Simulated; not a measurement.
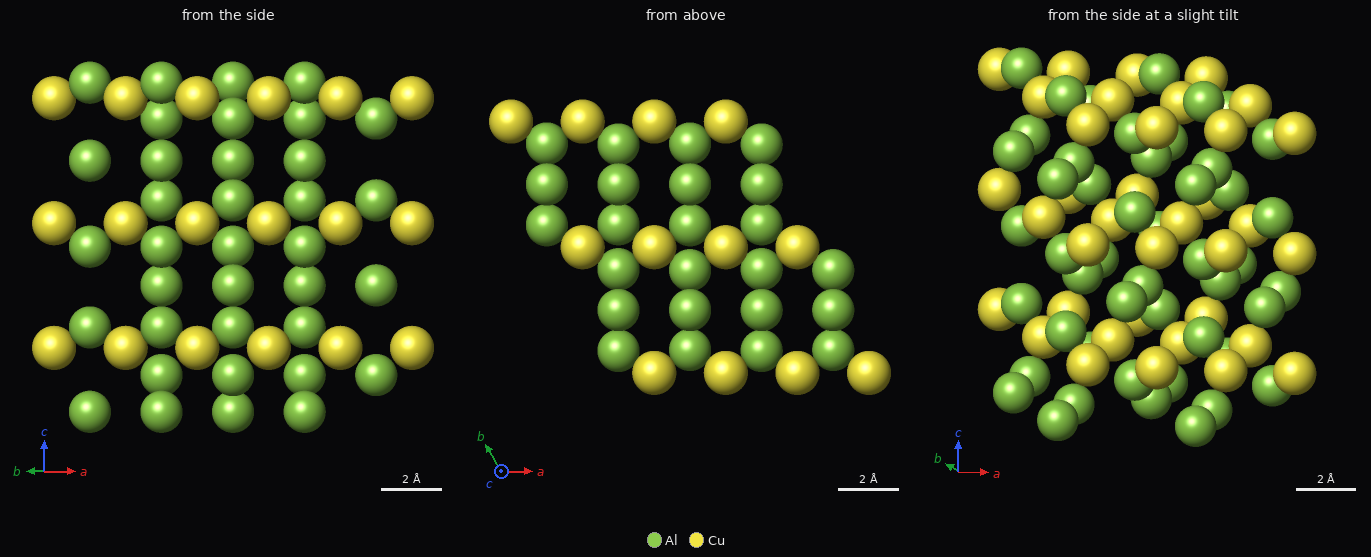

A spheres-only picture of a periodic slab, seen from the side, from above and from the side at a slight tilt. The surface normal points up in side views; the vacuum is left out. 2×2 cells are drawn in the plane, with atoms at the edges repeated.

The cell holds 12 Al, 6 Cu. The slab was cut from bulk Al2Cu (I4/mcm).

What is the thickness of the slab?

About 11 Å from the lowest to the highest atom.

What facet is shown?

(1 1 0).

Level of theory and settings: DFT PBEsol, scalar-relativistic, plane waves, PAW, a basis cut at 420 eV, an 8×8×1 mesh of k-points, Gaussian smearing of 0.1 eV, no spin polarisation.

Predict the work functions of both surfaces.

4.35 eV at the top and 4.45 eV at the bottom.

The structure was taken from a structure based on an entry of the Crystallography Open Database, from which, or from its relaxed cell, a slab was cut. The atoms were relaxed in a fixed cell with the program, DFT PBEsol, scalar-relativistic, plane waves, PAW.

The PBEsol relaxation behind this (18 atoms in its input) took 7.7 min of wall time on 2 threads of Arm Neoverse V1, with a peak memory of 1.3 GiB. Launch command: `dft run input.yaml --threads 2 --pin off --max-ram 5120MiB --backend cpu --events-out ev --progress --plain --runs-dir out`. The host was shared, and the program was a development build.
